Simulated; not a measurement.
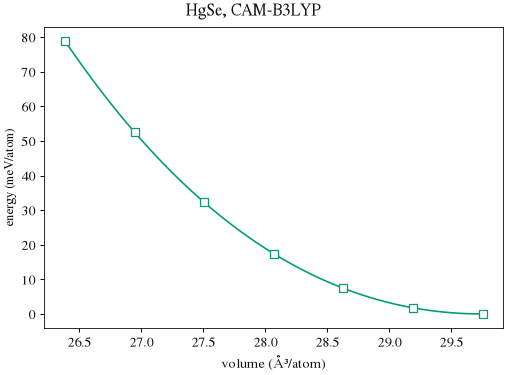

The figure shows the energy against volume for HgSe, space group F-43m (No. 216).

Starting cell:
```
Hg Se
1.0
     0.00000    3.03900    3.03900
     3.03900    0.00000    3.03900
     3.03900    3.03900    0.00000
Hg Se
1 1
Cartesian
  0.0000 0.0000 0.0000
  4.5585 4.5585 4.5585
```

Method: plane-wave DFT, no spin polarisation; energies at scaled volumes of the given cell, shape and fractions fixed, counted from the fit's minimum, third-order Birch-Murnaghan fit. Level: CAM-B3LYP.

k mesh 4×4×4; occupations Fermi–Dirac; smearing width 0.05 eV; potentials built-in PAW; wave cutoff 420 eV; density cutoff 1680 eV.

This calculation gives: equilibrium volume 29.75 Å³/atom and bulk modulus 52.5 GPa.

Now the level changes from CAM-B3LYP to LDA. The second calculation uses k mesh 8×8×8. How do these quantities change?

The equilibrium volume falls from 29.75 to 27.87 Å³/atom (−6.3 %) and the bulk modulus rises from 52.5 to 57.9 GPa (+10 %).

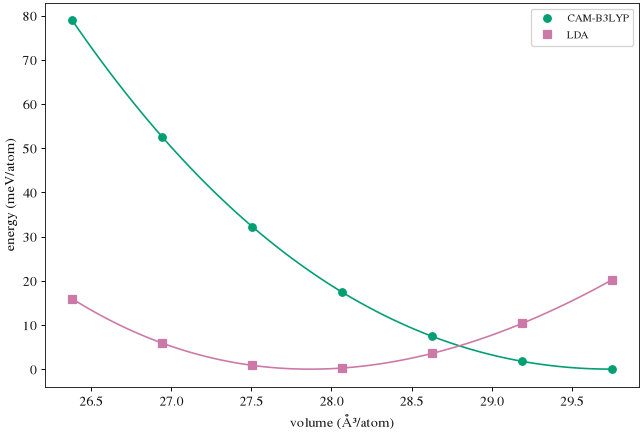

The two results together.

For CAM-B3LYP, limits of the calculation: coarse k mesh; the fit and the printed pressures may not fully agree, or the minimum may lie near the end of the range; the functional was run on potentials made for another functional; spin-orbit coupling left out, heavy elements.

For LDA, limits of the calculation: spin-orbit coupling left out, heavy elements.

V0 and the bulk modulus come from third-order Birch–Murnaghan fits.

Wall time of the runs with 2 atoms in the input: LDA single point (7 runs), 5.6 to 8.1 s each; LDA equation of state, 45 s; CAM-B3LYP single point (7 runs), 72 s to 1.7 min each; CAM-B3LYP equation of state, 10 min. They ran on 2 threads of Intel Xeon at 2.5 GHz (Skylake/Cascade Lake). The times give a sense of scale, and aren't a controlled comparison. The hosts were shared, so the times are rough. The program was a development build.
